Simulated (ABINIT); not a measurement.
# Band-structure run of Mo (part 3 of 3)

Continued. System: Mo (Im-3m, 1 atom in the cell). Method: Kohn-Sham DFT of a periodic cell, r2SCAN, SG15 NC PBE v1.2, no spin polarisation (ABINIT 10.8.3); cutoff 598.65 eV, 12×12×12 k-mesh, fermi-dirac of 0.05 eV. The structure derives from a Materials Project entry.

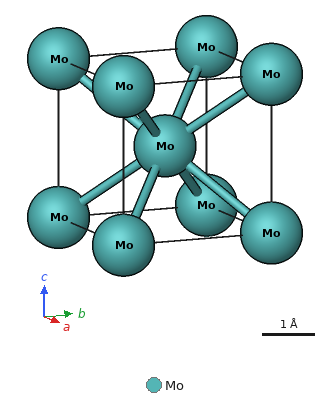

*The input geometry (ball-and-stick view of the cell 2 times as large as that of the calculation, set on its symmetry axes, seen slightly off an axis).*

### The program's output, continued
```
 Non-SCF case, kpt   30 (  0.32143  0.03571  0.32143), residuals and eigenvalues=
  7.64E-12  6.84E-12  3.69E-12  9.68E-12  9.91E-13  6.75E-12  6.90E-12  2.15E-12
  1.35E-12  1.28E-12  1.85E-12  2.41E-12  1.40E-12  3.91E-12  1.70E-11  2.74E-07
  6.81E-05
 -1.7794E+00 -8.0563E-01 -8.0563E-01 -7.7799E-01  4.0363E-01  4.6413E-01
  4.6413E-01  6.3891E-01  6.3891E-01  9.3137E-01  9.4269E-01  9.4269E-01
  1.1802E+00  1.3908E+00  1.3908E+00  1.7108E+00  1.7110E+00
 Non-SCF case, kpt   31 (  0.35714 -0.07143  0.35714), residuals and eigenvalues=
  6.68E-12  7.18E-12  2.18E-12  2.20E-12  4.89E-12  1.36E-12  5.38E-12  2.50E-12
  8.93E-12  1.96E-12  7.54E-12  9.03E-12  2.07E-12  2.31E-12  8.07E-12  9.93E-06
  7.96E-05
 -1.7786E+00 -8.0758E-01 -8.0758E-01 -7.7775E-01  4.2018E-01  4.4825E-01
  4.4825E-01  6.3535E-01  6.3535E-01  9.4022E-01  9.4776E-01  9.4776E-01
  1.3020E+00  1.3286E+00  1.3286E+00  1.7170E+00  1.7927E+00
 Non-SCF case, kpt   32 (  0.39286 -0.17857  0.39286), residuals and eigenvalues=
  6.45E-12  4.54E-12  4.19E-12  1.81E-12  3.29E-12  8.45E-13  2.14E-12  3.57E-12
  9.43E-13  3.55E-12  1.25E-12  1.05E-12  7.83E-12  4.66E-12  6.38E-12  3.19E-08
  9.13E-08
 -1.7771E+00 -8.0795E-01 -8.0795E-01 -7.8443E-01  4.1618E-01  4.1618E-01
  4.7209E-01  6.4576E-01  6.4576E-01  9.4690E-01  9.5037E-01  9.5037E-01
  1.2963E+00  1.2963E+00  1.4063E+00  1.6527E+00  1.7144E+00
 Non-SCF case, kpt   33 (  0.42857 -0.28571  0.42857), residuals and eigenvalues=
  8.32E-12  1.60E-12  4.61E-12  2.59E-12  9.92E-12  3.04E-12  2.16E-12  1.24E-12
  1.20E-12  9.35E-12  4.60E-12  9.22E-12  1.63E-12  1.17E-12  1.64E-12  9.16E-12
  1.04E-08
 -1.7755E+00 -8.0735E-01 -8.0735E-01 -7.9440E-01  3.8184E-01  3.8184E-01
  5.5364E-01  6.6720E-01  6.6720E-01  9.3362E-01  9.3362E-01  9.4431E-01
  1.2982E+00  1.2982E+00  1.4119E+00  1.5362E+00  1.7678E+00
 Non-SCF case, kpt   34 (  0.46429 -0.39286  0.46429), residuals and eigenvalues=
  2.19E-12  3.44E-12  9.35E-12  2.43E-12  8.06E-12  9.05E-12  1.92E-12  3.00E-12
  3.59E-12  4.47E-12  1.14E-12  5.91E-12  2.34E-12  5.39E-12  7.10E-12  1.21E-12
  1.34E-05
 -1.7742E+00 -8.0654E-01 -8.0654E-01 -8.0290E-01  3.5710E-01  3.5710E-01
  6.4763E-01  6.9070E-01  6.9070E-01  9.0622E-01  9.0622E-01  9.1978E-01
  1.3164E+00  1.3164E+00  1.3351E+00  1.4830E+00  1.8936E+00
 Non-SCF case, kpt   35 (  0.50000 -0.50000  0.50000), residuals and eigenvalues=
  3.93E-12  1.95E-12  4.19E-12  3.36E-12  8.88E-13  6.07E-12  2.24E-12  1.41E-12
  1.38E-12  6.13E-12  5.26E-12  9.19E-12  9.78E-13  6.84E-12  2.21E-12  4.22E-12
  1.23E-07
 -1.7736E+00 -8.0618E-01 -8.0618E-01 -8.0618E-01  3.4822E-01  3.4822E-01
  7.0192E-01  7.0192E-01  7.0192E-01  8.9230E-01  8.9230E-01  8.9230E-01
  1.2996E+00  1.3259E+00  1.3259E+00  1.4664E+00  1.9737E+00

Result for kinetic energy density :

--------------------------------------------------------------------------------
 Total kinetic energy density [Ha/Bohr^3]
)     Maximum=    4.0802E+00  at reduced coord.    0.0000    0.0000    0.0000
)     Minimum=    1.2344E-02  at reduced coord.    0.7500    0.5000    0.2500
   Integrated=    2.1229E+01
--------------------------------------------------------------------------------

--- !ResultsGS
iteration_state: {dtset: 2, }
comment   : Summary of ground state results
lattice_vectors:
- [ -2.9929652,   2.9929652,   2.9929652, ]
- [  2.9929652,  -2.9929652,   2.9929652, ]
- [  2.9929652,   2.9929652,  -2.9929652, ]
lattice_lengths: [   5.18397,    5.18397,    5.18397, ]
lattice_angles: [109.471, 109.471, 109.471, ] # degrees, (23, 13, 12)
lattice_volume:   1.0724202E+02
convergence: {deltae:  0.000E+00, res2:  0.000E+00, residm:  9.924E-12, diffor:  0.000E+00, }
etotal    :  -6.85795281E+01
entropy   :   0.00000000E+00
fermie    :   5.51203575E-01
cartesian_stress_tensor: null
pressure_GPa: null
xred      :
- [  0.0000E+00,   0.0000E+00,   0.0000E+00, Mo]
cartesian_forces: null
force_length_stats: {min: null, max: null, mean: null, }
...

 Integrated electronic density in atomic spheres:
 ------------------------------------------------
 Atom  Sphere_radius  Integrated_density
    1        2.00000         10.44990220
================================================================================

 ----iterations are completed or convergence reached----

 Mean square residual over all n,k,spin=   41.483E-13; max=  99.244E-13
 reduced coordinates (array xred) for    1 atoms
       0.000000000000      0.000000000000      0.000000000000

 cartesian coordinates (angstrom) at end:
    1      0.00000000000000     0.00000000000000     0.00000000000000
 length scales=  1.000000000000  1.000000000000  1.000000000000 bohr
              =  0.529177210544  0.529177210544  0.529177210544 angstroms
 Eigenvalues (   eV  ) for nkpt=  35  k points:
 kpt#   1, nband= 17, wtk=  1.00000, kpt=  0.0000  0.0000  0.0000 (reduced coord)
 -48.71123  -20.96623  -20.96623  -20.96623    7.21883   13.62330   13.62330   13.62330
  16.92589   16.92589   30.67719   30.67719   30.67719   42.18130   42.18130   46.32157
  46.32157
 kpt#   2, nband= 17, wtk=  1.00000, kpt=  0.0625 -0.0625  0.0625 (reduced coord)
 -48.69175  -21.04499  -21.00172  -21.00172    7.57380   13.60011   13.60011   13.78074
  16.45706   17.08827   31.02420   31.26650   31.26650   39.23239   42.87086   45.69941
  45.69941
 kpt#   3, nband= 17, wtk=  1.00000, kpt=  0.1250 -0.1250  0.1250 (reduced coord)
 -48.63719  -21.24882  -21.10356  -21.10356    8.54802   13.60872   13.60872   14.24350
  15.28224   17.51930   31.85366   32.85811   32.85811   35.22369   43.71005   43.71006
  44.90046
 kpt#   4, nband= 17, wtk=  1.00000, kpt=  0.1875 -0.1875  0.1875 (reduced coord)
 -48.55835  -21.50100  -21.25800  -21.25800    9.85509   13.81340   13.81340   13.82267
  14.98085   18.05529   32.21072   32.83644   34.66520   34.66520   41.42827   41.42827
  47.67481
 kpt#   5, nband= 17, wtk=  1.00000, kpt=  0.2500 -0.2500  0.2500 (reduced coord)
 -48.46983  -21.72254  -21.44294  -21.44294   10.94625   12.39057   14.35532   14.35532
  15.93406   18.62038   30.94658   33.80564   34.15410   34.15410   41.88470   41.88470
  45.50101
 kpt#   6, nband= 17, wtk=  1.00000, kpt=  0.3125 -0.3125  0.3125 (reduced coord)
 -48.38649  -21.86630  -21.63048  -21.63048   11.14168   11.16422   15.30455   15.30455
  17.00377   19.64949   31.35114   31.35114   31.54085   34.68930   43.41944   44.15623
  45.15963
 kpt#   7, nband= 17, wtk=  1.00000, kpt=  0.3750 -0.3750  0.3750 (reduced coord)
 -48.32003  -21.92852  -21.79115  -21.79115   10.23984   10.50134   16.64484   16.64484
  18.03401   21.41251   28.26057   28.26057   33.28158   35.41786   40.08914   41.61982
  49.09026
 kpt#   8, nband= 17, wtk=  1.00000, kpt=  0.4375 -0.4375  0.4375 (reduced coord)
 -48.27784  -21.93944  -21.89924  -21.89924    9.66859    9.77147   18.19062   18.19062
  18.80796   23.33807   25.57934   25.57934   35.08593   35.90623   36.90846   40.36155
  52.44620
 kpt#   9, nband= 17, wtk=  1.00000, kpt=  0.5000 -0.5000  0.5000 (reduced coord)
 -48.26344  -21.93733  -21.93733  -21.93733    9.47565    9.47565   19.10033   19.10033
  19.10033   24.28082   24.28082   24.28082   35.36387   36.07917   36.07917   39.90271
  53.70685
 kpt#  10, nband= 17, wtk=  1.00000, kpt=  0.4167 -0.4167  0.5000 (reduced coord)
 -48.27601  -21.96774  -21.90369  -21.87633    9.66675    9.72269   18.01949   18.21962
  19.14881   24.15959   24.70469   25.39051   35.60490   35.81009   36.49793   40.31008
  52.09421
 kpt#  11, nband= 17, wtk=  1.00000, kpt=  0.3333 -0.3333  0.5000 (reduced coord)
 -48.31017  -22.05006  -21.81081  -21.70736   10.14856   10.44727   16.06328   16.54266
  19.28322   23.68382   25.39528   27.43265   34.58011   35.38718   39.09719   41.38236
  48.96515
 kpt#  12, nband= 17, wtk=  1.00000, kpt=  0.2500 -0.2500  0.5000 (reduced coord)
 -48.35650  -22.16066  -21.68150  -21.47099   10.53753   11.60280   14.20316   15.34042
  19.47215   22.65119   25.97618   29.46212   32.80029   35.48305   42.42878   42.45101
  46.41550
 kpt#  13, nband= 17, wtk=  1.00000, kpt=  0.1667 -0.1667  0.5000 (reduced coord)
 -48.40252  -22.26928  -21.54924  -21.22772   10.27442   12.73963   13.11836   15.44232
  19.66745   21.05704   26.42835   30.55701   31.23568   36.37497   42.45129   43.80828
  46.32661
 kpt#  14, nband= 17, wtk=  1.00000, kpt=  0.0833 -0.0833  0.5000 (reduced coord)
 -48.43600  -22.34758  -21.45046  -21.04487    9.70605   11.81195   14.89192   16.35896
  19.13916   19.81476   26.73835   28.49830   32.57592   37.75116   41.66748   43.12338
  47.34914
 kpt#  15, nband= 17, wtk=  1.00000, kpt=  0.0000  0.0000  0.5000 (reduced coord)
 -48.44822  -22.37599  -21.41389  -20.97687    9.45636   11.49457   16.38166   16.88315
  17.58395   19.86960   26.87372   27.58327   33.11636   38.55505   41.22939   42.86124
  47.49310
 kpt#  16, nband= 17, wtk=  1.00000, kpt=  0.0000  0.0000  0.4167 (reduced coord)
 -48.46620  -22.28723  -21.38493  -20.97611    9.55636   11.61172   15.52404   16.90405
  17.48941   19.20842   27.76897   28.02209   34.15408   39.20982   40.01606   42.47911
  43.57746
 kpt#  17, nband= 17, wtk=  1.00000, kpt=  0.0000  0.0000  0.3333 (reduced coord)
 -48.51507  -22.04104  -21.30511  -20.97407    9.69007   11.94605   14.11577   16.63207
  17.27867   17.71834   29.17923   29.78278   36.75091   37.50988   40.39284   40.88284
  41.57169
 kpt#  18, nband= 17, wtk=  1.00000, kpt=  0.0000  0.0000  0.2500 (reduced coord)
 -48.58118  -21.69533  -21.19431  -20.97136    9.32182   12.44197   13.34902   16.10989
  16.32752   17.08098   30.54530   31.71798   34.89380   38.35183   40.09574   40.18391
  43.56580
 kpt#  19, nband= 17, wtk=  1.00000, kpt=  0.0000  0.0000  0.1667 (reduced coord)
 -48.64656  -21.33758  -21.08138  -20.96876    8.37046   12.99469   13.42460   14.77934
  16.31468   16.96693   31.16794   32.16436   32.68778   38.31719   40.25886   43.45554
  45.39468
 kpt#  20, nband= 17, wtk=  1.00000, kpt=  0.0000  0.0000  0.0833 (reduced coord)
 -48.69400  -21.06718  -20.99732  -20.96691    7.53309   13.44593   13.58746   13.91944
  16.67687   16.92992   30.89356   31.20419   31.23494   40.30292   41.55174   45.72329
  45.92290
 kpt#  21, nband= 17, wtk=  1.00000, kpt=  0.0000  0.0000  0.0000 (reduced coord)
 -48.71123  -20.96623  -20.96623  -20.96623    7.21883   13.62330   13.62330   13.62330
  16.92589   16.92589   30.67719   30.67719   30.67719   42.18130   42.18130   46.32157
  46.32157
 kpt#  22, nband= 17, wtk=  1.00000, kpt=  0.0357  0.0357  0.0357 (reduced coord)
 -48.69232  -21.08687  -20.97870  -20.97870    7.56401   13.47268   13.47268   14.01144
  16.79813   16.79813   30.91427   31.25769   31.25769   40.88750   40.88750   44.43032
  48.00485
 kpt#  23, nband= 17, wtk=  1.00000, kpt=  0.0714  0.0714  0.0714 (reduced coord)
 -48.64118  -21.39162  -21.01872  -21.01872    8.49290   13.01541   13.01541   15.18218
  16.66924   16.66924   31.62519   32.12931   32.12931   40.03810   40.03810   40.48331
  47.18015
 kpt#  24, nband= 17, wtk=  1.00000, kpt=  0.1071  0.1071  0.1071 (reduced coord)
 -48.57285  -21.74536  -21.09219  -21.09219    9.75887   12.40367   12.40367   16.78893
  16.78893   17.09668   31.70234   31.70234   32.80842   35.95316   41.84041   41.84041
  44.45242
 kpt#  25, nband= 17, wtk=  1.00000, kpt=  0.1429  0.1429  0.1429 (reduced coord)
 -48.50645  -22.00689  -21.20316  -21.20316   11.09627   11.91847   11.91847   17.08555
  17.08555   19.55425   30.41728   30.41728   31.60068   34.46101   42.66263   44.70932
  44.70934
 kpt#  26, nband= 17, wtk=  1.00000, kpt=  0.1786  0.1786  0.1786 (reduced coord)
 -48.45778  -22.08348  -21.34823  -21.34823   11.73047   11.73047   12.20243   17.40353
  17.40353   22.15589   28.04357   29.09859   29.09859   36.57768   42.05326   44.08872
  44.08872
 kpt#  27, nband= 17, wtk=  1.00000, kpt=  0.2143  0.2143  0.2143 (reduced coord)
 -48.43319  -21.95544  -21.51404  -21.51404   11.85741   11.85741   12.64453   17.63067
  17.63067   24.40274   25.95032   27.91554   27.91554   39.14959   42.81767   43.15429
  43.15429
 kpt#  28, nband= 17, wtk=  1.00000, kpt=  0.2500  0.2500  0.2500 (reduced coord)
 -48.42764  -21.67938  -21.67938  -21.67938   12.19604   12.19604   12.19604   17.71378
  17.71378   24.93502   26.83739   26.83739   26.83739   42.16109   42.16109   42.16109
  44.69254
 kpt#  29, nband= 17, wtk=  1.00000, kpt=  0.2857  0.1429  0.2857 (reduced coord)
 -48.42821  -21.82139  -21.82139  -21.37230   11.38590   12.54562   12.54562   17.61993
  17.61993   25.08999   25.98870   25.98870   29.16846   40.02414   40.02414   44.92377
  44.95522
 kpt#  30, nband= 17, wtk=  1.00000, kpt=  0.3214  0.0357  0.3214 (reduced coord)
 -48.42090  -21.92240  -21.92240  -21.17031   10.98324   12.62958   12.62958   17.38551
  17.38551   25.34400   25.65179   25.65179   32.11448   37.84671   37.84671   46.55267
  46.55936
 kpt#  31, nband= 17, wtk=  1.00000, kpt=  0.3571 -0.0714  0.3571 (reduced coord)
 -48.39720  -21.97530  -21.97530  -21.16375   11.43376   12.19744   12.19744   17.28871
  17.28871   25.58473   25.78994   25.78994   35.43037   36.15413   36.15413   46.72172
  48.78280
 kpt#  32, nband= 17, wtk=  1.00000, kpt=  0.3929 -0.1786  0.3929 (reduced coord)
 -48.35797  -21.98552  -21.98552  -21.34532   11.32471   11.32471   12.84610   17.57208
  17.57208   25.76651   25.86092   25.86092   35.27387   35.27387   38.26612   44.97309
  46.65033
 kpt#  33, nband= 17, wtk=  1.00000, kpt=  0.4286 -0.2857  0.4286 (reduced coord)
 -48.31304  -21.96905  -21.96905  -21.61682   10.39049   10.39049   15.06521   18.15550
  18.15550   25.40511   25.40511   25.69590   35.32639   35.32639   38.42000   41.80189
  48.10353
 kpt#  34, nband= 17, wtk=  1.00000, kpt=  0.4643 -0.3929  0.4643 (reduced coord)
 -48.27716  -21.94702  -21.94702  -21.84792    9.71726    9.71726   17.62290   18.79486
  18.79486   24.65953   24.65953   25.02860   35.82003   35.82003   36.32982   40.35441
  51.52830
 kpt#  35, nband= 17, wtk=  1.00000, kpt=  0.5000 -0.5000  0.5000 (reduced coord)
 -48.26344  -21.93733  -21.93733  -21.93733    9.47565    9.47565   19.10033   19.10033
  19.10033   24.28082   24.28082   24.28082   35.36387   36.07917   36.07917   39.90271
  53.70685

== END DATASET(S) ==============================================================
================================================================================

 -outvars: echo values of variables after computation  --------
            acell      1.0000000000E+00  1.0000000000E+00  1.0000000000E+00 Bohr
           etotal1    -6.8579528142E+01
            fcart1    -0.0000000000E+00 -0.0000000000E+00 -0.0000000000E+00
            rprim     -2.9929651906E+00  2.9929651906E+00  2.9929651906E+00
                       2.9929651906E+00 -2.9929651906E+00  2.9929651906E+00
                       2.9929651906E+00  2.9929651906E+00 -2.9929651906E+00
           strten1     1.8628216674E-04  1.8628216674E-04  1.8628216674E-04
                       0.0000000000E+00  0.0000000000E+00  0.0000000000E+00
 Calculation completed.
```

This output came from the following input.

### Input
```
# Datasets: ground state, then fixed potential
ndtset 2

# Pseudopotentials
pp_dirpath "./"
pseudos "Mo_ONCV_PBE-1.2.upf"

# Structure
acell 3*1.0
rprim
    -2.9929651906     2.9929651906     2.9929651906
     2.9929651906    -2.9929651906     2.9929651906
     2.9929651906     2.9929651906    -2.9929651906
ntypat 1
znucl 42
natom 1
typat 1
xred
     0.0000000000     0.0000000000     0.0000000000

# Plane-wave basis
ecut 22.0

# Exchange and correlation
ixc -497498
usekden 1

# Bands and occupations
occopt 3
tsmear 0.05 eV

# SCF cycle
nstep 100

# Output
iomode 3
prtwf 0
prteig 0
prtebands 0
enunit 1
prtden1 1
prtkden1 1

# Dataset 1
kptopt1 1
ngkpt1 12 12 12
nshiftk1 1
shiftk1 0.0 0.0 0.0
nband1 11
tolvrs1 1.0e-9

# Dataset 2: bands along G-H-N-G-P-H
iscf2 -2
getden2 1
getkden2 1
nband2 17
nbdbuf2 4
tolwfr2 1.0e-11
kptopt2 -5
ndivsm2 6
prteig2 1
prtvol2 -3
kptbounds2
     0.0000000000     0.0000000000     0.0000000000
     0.5000000000    -0.5000000000     0.5000000000
     0.0000000000     0.0000000000     0.5000000000
     0.0000000000     0.0000000000     0.0000000000
     0.2500000000     0.2500000000     0.2500000000
     0.5000000000    -0.5000000000     0.5000000000
```

Launch command:
```bash
mpirun --bind-to none -np 4 abinit run.abi > log 2>&1
```

### Summary

- outcome: converged
- space group (tolerance 0.01 Å): Im-3m (229)
- electrons treated: 14
- free energy: −1866.1440 eV
- Fermi energy of the self-consistent step: 14.999 eV
- gap on the k-point mesh: none (metallic)
- pressure: −5.48 GPa
- largest force (length of the vector): under 0.001 eV/Å
- hardware: 4 threads of Arm Neoverse V2, 24 GiB of memory available, shared host

### Remarks

Further notes kept with the run: usekden=1 mkcore_alt not yet in production. You have been warned! May not work with PAW or NC. Points of doubt noted for this run: meta gga on norm conserving file of another functional. The cell is under a tension of 5.5 GPa at this level, so it is not at its equilibrium volume.
